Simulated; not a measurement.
**Zr: geometry relaxation (part 2 of 2)**

The same run, continued: Zr (slab, 16 atoms in the cell); DFT PBE+D3(BJ), scalar-relativistic, plane waves, PAW, no spin polarisation; cutoff 420 eV, 4×4×1 k-mesh, Gaussian smearing of 0.1 eV. The structure derives from an entry of the Crystallography Open Database. The input holds or restrains some coordinates. It belongs to a series of runs on one base structure; here: clean slab, lower planes held.

Geometry of the input (Å; fractional positions):
```
6.3710  0.0000  0.0000
-3.1855  5.5175  0.0000
0.0000  0.0000  23.6651
Zr 0.3333  0.1667  0.3381
Zr 0.3333  0.6667  0.3381
Zr 0.8333  0.1667  0.3381
Zr 0.8333  0.6667  0.3381
Zr 0.1667  0.3333  0.4460
Zr 0.1667  0.8333  0.4460
Zr 0.6667  0.3333  0.4460
Zr 0.6667  0.8333  0.4460
Zr 0.3333  0.1667  0.5540
Zr 0.3333  0.6667  0.5540
Zr 0.8333  0.1667  0.5540
Zr 0.8333  0.6667  0.5540
Zr 0.1667  0.3333  0.6619
Zr 0.1667  0.8333  0.6619
Zr 0.6667  0.3333  0.6619
Zr 0.6667  0.8333  0.6619
```

```
WARN: The output density's exchange-correlation potential varies sharply where the density is thin. Do not read a vacuum level from v_tot or v_xc, or from such a field of the output density. On a cell that repeats whose density bears no net charge and no dipole along the vacuum's axis use v_es (v_loc + v_h of the components); under efield.dipole_correction with no amplitude use v_es + v_field, which holds any external_charges[].barrier, or the levels of the report's work_function block, which leave it out; under a non-zero efield.amplitude the vacuum is tilted and has no level; on a cell that repeats and bears such a dipole with no correction it is tilted too, and efield.dipole_correction with no amplitude gives each side of its ramp a level where efield: is served; in a cell that repeats whose density bears a net charge (total_charge, or a fill off its count) it is curved and has none; of a slab under crystal.periodic whose density bears no net charge use v_es, which has a level on each side, short of where the two are joined; of another it falls or rises all the way out and has none; of a slab beside external_charges read slab_vacuum_level instead, which it has where they leave it neutral. The grid or the basis barely resolves most such structure, and the values can differ between equally converged runs; as a rule a tighter scf.convergence.dr2_threshold does not remove it. Where the density itself ripples (under the LDA too) a higher basis.ecutwfc lessens it. The files hold the spikes' plane waves up to the density's cutoff. Files: v_tot_of_output_density and the like, and their columns of v_z.tsv (output.write_potential); v_xc_of_output_density and the like, and their columns of v_comp_z.tsv (output.write_potential_components). Measured: with its Gaussian average of σ = 0.25 Å subtracted twice, the exchange-correlation potential is over 0.1 eV at 1210 of the grid points where the equally averaged density (valence and model cores) is under 1e-3 e/Å³, and 0.329 eV at the most among them, at an averaged density of 6.2e-8 e/Å³. The input density's (outcome.potential() and, of a run that writes arrays, v_tot and v_xc) is over 0.1 eV, so measured, at 3 points of its own thin density, 0.104 eV at the most. See output.write_potential in the manual, Limitations
SCF converged after 7 iterations
Free energy (F): -66940.672920 eV
Harris-Foulkes:  -66940.672920 eV  (|F-HF|=1.57e-8)
Internal energy: -66940.541537 eV  (E = F + TS)
E sigma→0 (E₀):  -66940.607229 eV
Entropy (-TS):   -0.131382 eV (-8.211 meV/atom)
Fermi energy:    4.004814 eV
Dipole field:    D = -0.000688 V/Å  (p = -0.003162 e·Å, saw-weighted, corrected)
Work function:   Φ+ = 4.2454 eV   Φ− = 4.2291 eV
Levels:          The Fermi level and band energies are counted from a zero that moves with the ramp; work functions are not
--- Per-component energies (eV) ---
  E_band       = -3452.667986
  E_kinetic    = 5318.280151
  E_local      = -134467.094800  (includes V_loc(G=0)·N_el)
  E_nonlocal   = 1295.688058
  E_hartree    = 64366.797150
  E_xc         = -2576.984134
  E_vxc        = -3042.065743  (∫ρ·V_xc dr)
  E_paw        = -47267.604131  (= ΣΔE_a)
  E_vpaw       = -1291.093891  (= ΣTr[D̂ρ^β])
  E_aug_tail   = 0.000398  (compensation charges beyond the density's cutoff)
  E_efield     = 0.000001  (sawtooth field / dipole correction)
  E_vefield    = 0.001466  (∫n·V_field dr)
  E_ewald      = 46396.919721
  E_disp       = -6.543951  (pairwise vdW)
  E_smearing   = -0.131382  (= −TS)
  E_closure    = -0.000000  (closes the sum)
  Σ components = -66940.672920   (vs F -66940.672920, Δ=0.00e0)
--- Forces (eV/Å), atoms counted from 1 ---
  atom   1  Zr    -0.00000000    -0.00000000     0.43920974
  atom   2  Zr    -0.00000000    -0.00000000     0.43920974
  atom   3  Zr    -0.00000000    -0.00000000     0.43920974
  atom   4  Zr    -0.00000000    -0.00000000     0.43920974
  atom   5  Zr     0.00000000     0.00000000    -0.44122691
  atom   6  Zr     0.00000000     0.00000000    -0.44122691
  atom   7  Zr     0.00000000     0.00000000    -0.44122691
  atom   8  Zr     0.00000000     0.00000000    -0.44122691
  atom   9  Zr     0.00000000    -0.00000000     0.00388926
  atom  10  Zr     0.00000000    -0.00000000     0.00388926
  atom  11  Zr     0.00000000    -0.00000000     0.00388926
  atom  12  Zr     0.00000000    -0.00000000     0.00388926
  atom  13  Zr    -0.00000000     0.00000000    -0.00185043
  atom  14  Zr    -0.00000000     0.00000000    -0.00185043
  atom  15  Zr    -0.00000000     0.00000000    -0.00185043
  atom  16  Zr    -0.00000000     0.00000000    -0.00185043
  max |Σ_I F_I| component: 8.67e-5 eV/Å
--- Band table (eV) ---
  k-point 0: bands = ["-44.9134", "-44.8665", "-44.8096", "-44.8096", "-44.8096", "-44.7571", "-44.7571", "-44.7571", "-44.5780", "-44.4935", "-44.4676", "-44.4676", "-44.4676", "-44.4158", "-44.4158", "-44.4158", "-23.2993", "-23.2993", "-23.2993", "-23.2752", "-23.2752", "-23.2752", "-23.2686", "-23.1694", "-23.1694", "-23.1694", "-23.1550", "-23.0828", "-23.0828", "-23.0828", "-22.8299", "-22.8299", "-22.8299", "-22.7494", "-22.7494", "-22.7494", "-22.6806", "-22.6806", "-22.6806", "-22.6552", "-22.6552", "-22.6552", "-22.6516", "-22.4933", "-22.4933", "-22.4789", "-22.4789", "-22.4789", "-22.4592", "-22.4592", "-22.3945", "-22.3945", "-22.3945", "-22.3735", "-22.3735", "-22.3735", "-22.2847", "-22.2847", "-22.2847", "-22.2758", "-22.2078", "-22.2078", "-22.1357", "-22.1357", "-1.2406", "-0.3776", "0.5306", "0.9359", "1.1870", "1.1870", "1.1870", "1.2843", "1.2843", "1.2843", "1.4806", "1.4806", "1.4806", "1.7189", "1.7189", "1.7189", "2.3192", "2.3192", "2.3192", "2.7039", "2.7039", "2.7039", "3.2066", "3.2066", "3.2066", "3.7795", "4.0635", "4.0922", "4.0922", "4.0922", "4.5809", "4.6786", "4.8442", "4.8442", "4.8492", "4.8492", "4.8492", "4.9206", "4.9206", "4.9712", "4.9712", "4.9712", "5.0773", "5.0773", "5.2329", "5.3914", "5.3914", "5.3914", "5.4317", "5.4317", "5.6227", "5.6227"]
  k-point 1: bands = ["-44.8983", "-44.8507", "-44.8250", "-44.8096", "-44.8096", "-44.7733", "-44.7571", "-44.7571", "-44.5624", "-44.4846", "-44.4817", "-44.4676", "-44.4676", "-44.4266", "-44.4158", "-44.4158", "-23.2396", "-23.2396", "-23.2303", "-23.2179", "-23.2179", "-23.2015", "-23.1741", "-23.1358", "-23.1260", "-23.1260", "-23.1141", "-23.0549", "-23.0549", "-23.0523", "-22.8273", "-22.8273", "-22.8192", "-22.7557", "-22.7557", "-22.7409", "-22.7409", "-22.7208", "-22.7033", "-22.7033", "-22.6978", "-22.6537", "-22.6272", "-22.6087", "-22.5502", "-22.5212", "-22.4918", "-22.4918", "-22.4886", "-22.4765", "-22.4508", "-22.4508", "-22.3681", "-22.3514", "-22.3514", "-22.3383", "-22.3372", "-22.3372", "-22.3351", "-22.2626", "-22.2557", "-22.2384", "-22.2364", "-22.1569", "-0.8045", "0.0438", "0.9599", "1.0926", "1.3278", "1.3607", "1.4786", "1.4786", "1.5770", "1.5770", "1.6361", "1.8591", "1.8591", "1.9036", "2.1148", "2.1148", "2.5110", "2.5110", "2.5220", "2.8488", "2.9185", "2.9185", "3.1911", "3.2959", "3.2959", "3.5502", "3.9390", "3.9918", "3.9918", "4.0888", "4.1514", "4.2767", "4.3527", "4.3527", "4.4595", "4.4940", "4.6040", "4.7116", "4.7116", "4.8548", "4.8548", "4.9538", "5.0188", "5.0773", "5.1213", "5.1394", "5.1772", "5.2076", "5.2076", "5.2775", "5.3434", "5.3434"]
  k-point 2: bands = ["-44.8618", "-44.8618", "-44.8122", "-44.8122", "-44.8097", "-44.8097", "-44.7572", "-44.7572", "-44.5242", "-44.5242", "-44.4677", "-44.4677", "-44.4537", "-44.4537", "-44.4157", "-44.4157", "-23.1509", "-23.1509", "-23.1492", "-23.1492", "-23.1428", "-23.1428", "-23.1031", "-23.1031", "-23.0522", "-23.0522", "-23.0369", "-23.0369", "-22.9189", "-22.9189", "-22.8964", "-22.8964", "-22.8875", "-22.8875", "-22.8420", "-22.8420", "-22.7376", "-22.7376", "-22.6750", "-22.6750", "-22.6647", "-22.6647", "-22.5879", "-22.5879", "-22.5874", "-22.5874", "-22.5630", "-22.5630", "-22.5586", "-22.5586", "-22.4699", "-22.4699", "-22.4199", "-22.4199", "-22.3922", "-22.3922", "-22.3408", "-22.3408", "-22.3033", "-22.3033", "-22.2857", "-22.2857", "-22.2094", "-22.2094", "0.2545", "0.2545", "0.9523", "0.9523", "1.7479", "1.7479", "1.9773", "1.9773", "2.0289", "2.0289", "2.0898", "2.0898", "2.1522", "2.1522", "2.7383", "2.7383", "2.9670", "2.9670", "2.9721", "2.9721", "3.1066", "3.1066", "3.3058", "3.3058", "3.3677", "3.3677", "3.3984", "3.3984", "3.6888", "3.6888", "3.7503", "3.7503", "3.8582", "3.8582", "4.0528", "4.0528", "4.2666", "4.2666", "4.3107", "4.3107", "4.3705", "4.3705", "4.6911", "4.6911", "4.8054", "4.8054", "4.8974", "4.8974", "4.9425", "4.9425", "5.4417", "5.4417"]
  k-point 3: bands = ["-44.8725", "-44.8358", "-44.8358", "-44.8235", "-44.7988", "-44.7848", "-44.7848", "-44.7457", "-44.5355", "-44.4964", "-44.4964", "-44.4619", "-44.4554", "-44.4344", "-44.4344", "-44.4083", "-23.1656", "-23.1574", "-23.1442", "-23.1212", "-23.1212", "-23.1085", "-23.1017", "-23.1017", "-23.0696", "-23.0333", "-23.0333", "-23.0229", "-23.0147", "-23.0147", "-22.9423", "-22.9313", "-22.8339", "-22.7985", "-22.7985", "-22.7926", "-22.7632", "-22.7010", "-22.6902", "-22.6902", "-22.6542", "-22.6542", "-22.6499", "-22.6187", "-22.6187", "-22.6142", "-22.5811", "-22.5531", "-22.5471", "-22.4800", "-22.4794", "-22.4794", "-22.4001", "-22.3831", "-22.3763", "-22.3763", "-22.3660", "-22.3098", "-22.3098", "-22.2894", "-22.2894", "-22.2864", "-22.2689", "-22.2138", "-0.0336", "0.7513", "1.0634", "1.0634", "1.5153", "1.5153", "1.6629", "2.0083", "2.0562", "2.0562", "2.0611", "2.1698", "2.4325", "2.4325", "2.6074", "2.7057", "2.7571", "2.8317", "2.8317", "3.0667", "3.0667", "3.1484", "3.1818", "3.1818", "3.2429", "3.3899", "3.4455", "3.5382", "3.6697", "3.6697", "3.8231", "3.8231", "3.8251", "3.9040", "3.9269", "3.9444", "4.2559", "4.2559", "4.3271", "4.3624", "4.3690", "4.5674", "4.6556", "4.6663", "4.6663", "4.6830", "4.8803", "4.8803", "5.0493", "5.3285", "5.3285", "5.5035"]
--- Relaxed structure (4 steps of the walk, 4 accepted, 0 SCFs on fresh bases) ---
  F+E_penalty+E_count = -66940.67291981 eV   max|allowed force component| = 3.889e-3 eV/Å
  atoms:
    - { symbol: Zr, position: [0.33333333333333337, 0.16666666666666663, 0.3380501393] }
    - { symbol: Zr, position: [0.33333333333333337, 0.6666666666666666, 0.3380501393] }
    - { symbol: Zr, position: [0.833333333333333, 0.16666666666666663, 0.3380501393] }
    - { symbol: Zr, position: [0.8333333333333331, 0.6666666666666666, 0.3380501393] }
    - { symbol: Zr, position: [0.16666666666666669, 0.33333333333333337, 0.4460167131] }
    - { symbol: Zr, position: [0.16666666666666669, 0.8333333333333334, 0.4460167131] }
    - { symbol: Zr, position: [0.6666666666666666, 0.33333333333333337, 0.4460167131] }
    - { symbol: Zr, position: [0.6666666666666666, 0.8333333333333333, 0.4460167131] }
    - { symbol: Zr, position: [0.33333333333333337, 0.16666666666666663, 0.5573293968413131] }
    - { symbol: Zr, position: [0.33333333333333337, 0.6666666666666666, 0.5573293968413131] }
    - { symbol: Zr, position: [0.833333333333333, 0.16666666666666663, 0.5573293968413131] }
    - { symbol: Zr, position: [0.8333333333333331, 0.6666666666666666, 0.5573293968413131] }
    - { symbol: Zr, position: [0.16666666666666669, 0.33333333333333337, 0.660477815896492] }
    - { symbol: Zr, position: [0.16666666666666669, 0.8333333333333334, 0.660477815896492] }
    - { symbol: Zr, position: [0.6666666666666666, 0.33333333333333337, 0.660477815896492] }
    - { symbol: Zr, position: [0.6666666666666666, 0.8333333333333333, 0.660477815896492] }
```

Trajectory as extended XYZ (Å, eV, eV/Å), 4 frames, from step=1 to step=4:
```
16
Lattice="6.3710 0.0000 0.0000 -3.1855 5.5175 0.0000 0.0000 0.0000 23.6651" Properties=species:S:1:pos:R:3:forces:R:3 step=1 energy=-66940.54668
Zr    1.5928    0.9196    8.0000    0.0000   0.0000   0.3715
Zr    0.0000    3.6783    8.0000    0.0000   0.0000   0.3715
Zr    4.7783    0.9196    8.0000    0.0000   0.0000   0.3715
Zr    3.1855    3.6783    8.0000    0.0000   0.0000   0.3715
Zr    0.0000    1.8392   10.5550    0.0000   0.0000  -0.5788
Zr   -1.5928    4.5979   10.5550    0.0000   0.0000  -0.5788
Zr    3.1855    1.8392   10.5550    0.0000   0.0000  -0.5788
Zr    1.5928    4.5979   10.5550    0.0000   0.0000  -0.5788
Zr    1.5928    0.9196   13.1101    0.0000   0.0000   0.5788
Zr    0.0000    3.6783   13.1101    0.0000   0.0000   0.5788
Zr    4.7783    0.9196   13.1101    0.0000   0.0000   0.5788
Zr    3.1855    3.6783   13.1101    0.0000   0.0000   0.5788
Zr    0.0000    1.8392   15.6651    0.0000   0.0000  -0.3715
Zr   -1.5928    4.5979   15.6651    0.0000   0.0000  -0.3715
Zr    3.1855    1.8392   15.6651    0.0000   0.0000  -0.3715
Zr    1.5928    4.5979   15.6651    0.0000   0.0000  -0.3715
16
Lattice="6.3710 0.0000 0.0000 -3.1855 5.5175 0.0000 0.0000 0.0000 23.6651" Properties=species:S:1:pos:R:3:forces:R:3 step=2 energy=-66940.58016
Zr    1.5928    0.9196    8.0000    0.0000   0.0000   0.4925
Zr    0.0000    3.6783    8.0000    0.0000   0.0000   0.4925
Zr    4.7783    0.9196    8.0000    0.0000   0.0000   0.4925
Zr    3.1855    3.6783    8.0000    0.0000   0.0000   0.4925
Zr    0.0000    1.8392   10.5550    0.0000   0.0000  -0.3365
Zr   -1.5928    4.5979   10.5550    0.0000   0.0000  -0.3365
Zr    3.1855    1.8392   10.5550    0.0000   0.0000  -0.3365
Zr    1.5928    4.5979   10.5550    0.0000   0.0000  -0.3365
Zr    1.5928    0.9196   13.2574    0.0000   0.0000  -0.5738
Zr    0.0000    3.6783   13.2574    0.0000   0.0000  -0.5738
Zr    4.7783    0.9196   13.2574    0.0000   0.0000  -0.5738
Zr    3.1855    3.6783   13.2574    0.0000   0.0000  -0.5738
Zr    0.0000    1.8392   15.6092    0.0000   0.0000   0.4180
Zr   -1.5928    4.5979   15.6092    0.0000   0.0000   0.4180
Zr    3.1855    1.8392   15.6092    0.0000   0.0000   0.4180
Zr    1.5928    4.5979   15.6092    0.0000   0.0000   0.4180
16
Lattice="6.3710 0.0000 0.0000 -3.1855 5.5175 0.0000 0.0000 0.0000 23.6651" Properties=species:S:1:pos:R:3:forces:R:3 step=3 energy=-66940.67228
Zr    1.5928    0.9196    8.0000    0.0000   0.0000   0.4376
Zr    0.0000    3.6783    8.0000    0.0000   0.0000   0.4376
Zr    4.7783    0.9196    8.0000    0.0000   0.0000   0.4376
Zr    3.1855    3.6783    8.0000    0.0000   0.0000   0.4376
Zr    0.0000    1.8392   10.5550    0.0000   0.0000  -0.4376
Zr   -1.5928    4.5979   10.5550    0.0000   0.0000  -0.4376
Zr    3.1855    1.8392   10.5550    0.0000   0.0000  -0.4376
Zr    1.5928    4.5979   10.5550    0.0000   0.0000  -0.4376
Zr    1.5928    0.9196   13.1888    0.0000   0.0000   0.0368
Zr    0.0000    3.6783   13.1888    0.0000   0.0000   0.0368
Zr    4.7783    0.9196   13.1888    0.0000   0.0000   0.0368
Zr    3.1855    3.6783   13.1888    0.0000   0.0000   0.0368
Zr    0.0000    1.8392   15.6379    0.0000   0.0000  -0.0367
Zr   -1.5928    4.5979   15.6379    0.0000   0.0000  -0.0367
Zr    3.1855    1.8392   15.6379    0.0000   0.0000  -0.0367
Zr    1.5928    4.5979   15.6379    0.0000   0.0000  -0.0367
16
Lattice="6.3710 0.0000 0.0000 -3.1855 5.5175 0.0000 0.0000 0.0000 23.6651" Properties=species:S:1:pos:R:3:forces:R:3 step=4 energy=-66940.67292
Zr    1.5928    0.9196    8.0000    0.0000   0.0000   0.4392
Zr    0.0000    3.6783    8.0000    0.0000   0.0000   0.4392
Zr    4.7783    0.9196    8.0000    0.0000   0.0000   0.4392
Zr    3.1855    3.6783    8.0000    0.0000   0.0000   0.4392
Zr    0.0000    1.8392   10.5550    0.0000   0.0000  -0.4412
Zr   -1.5928    4.5979   10.5550    0.0000   0.0000  -0.4412
Zr    3.1855    1.8392   10.5550    0.0000   0.0000  -0.4412
Zr    1.5928    4.5979   10.5550    0.0000   0.0000  -0.4412
Zr    1.5928    0.9196   13.1893    0.0000   0.0000   0.0039
Zr    0.0000    3.6783   13.1893    0.0000   0.0000   0.0039
Zr    4.7783    0.9196   13.1893    0.0000   0.0000   0.0039
Zr    3.1855    3.6783   13.1893    0.0000   0.0000   0.0039
Zr    0.0000    1.8392   15.6303    0.0000   0.0000  -0.0019
Zr   -1.5928    4.5979   15.6303    0.0000   0.0000  -0.0019
Zr    3.1855    1.8392   15.6303    0.0000   0.0000  -0.0019
Zr    1.5928    4.5979   15.6303    0.0000   0.0000  -0.0019
```

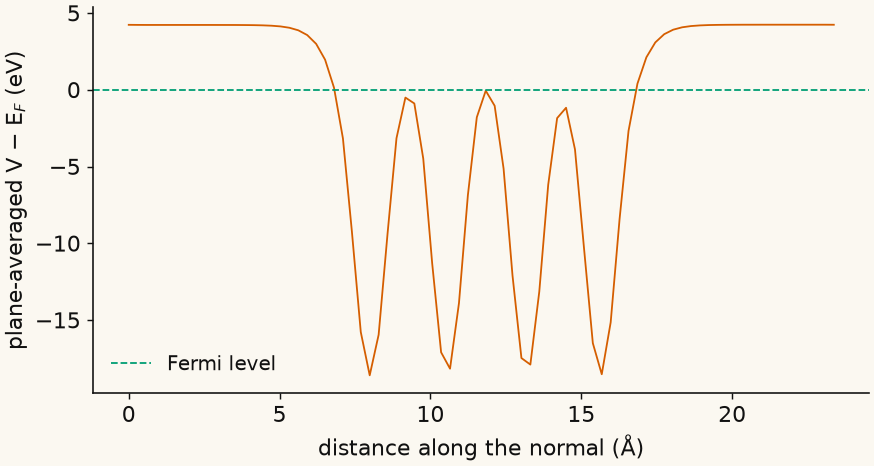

Figure 1. Plane average of the electrostatic potential energy of an electron across the cell, from the Fermi level. The vacuum level lies 4.25 eV above the Fermi level.

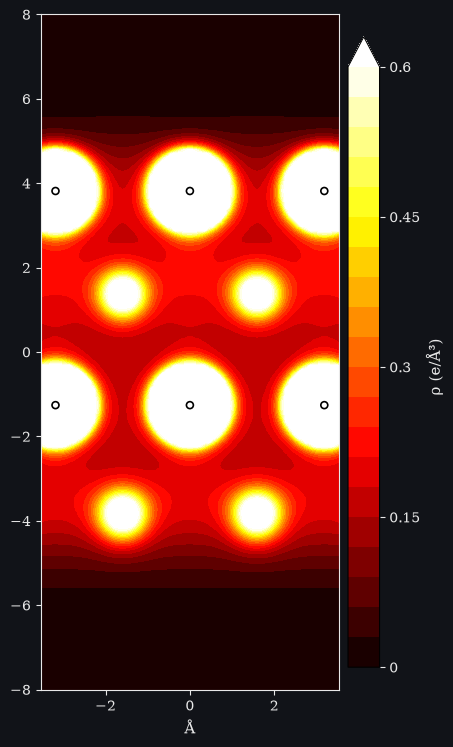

Figure 2. Valence pseudo-density on the (100) plane of the calculation cell, a cut from vacuum to vacuum. Circles mark the nuclei in the plane (Zr). Zr–Zr (3.19 Å): ρ is about 0.17 e/Å³ halfway. The density dies away to nearly zero in the vacuum. The plotted fields are those of the smooth pseudo-waves, so they aren't physical inside the PAW spheres.

Time and hardware: a run of the PBE+D3(BJ) relaxation behind this (16 atoms in its input) needed 69 s of wall time on 4 threads of Intel Xeon at 2.7 GHz, with a peak memory of 1.8 GiB. Command: `dft run input.yaml --threads 4 --pin off --max-ram 10240MiB --backend cpu --events-out ev --progress --plain --runs-dir out`. The host was shared, so the time is rough. The program was a development build.
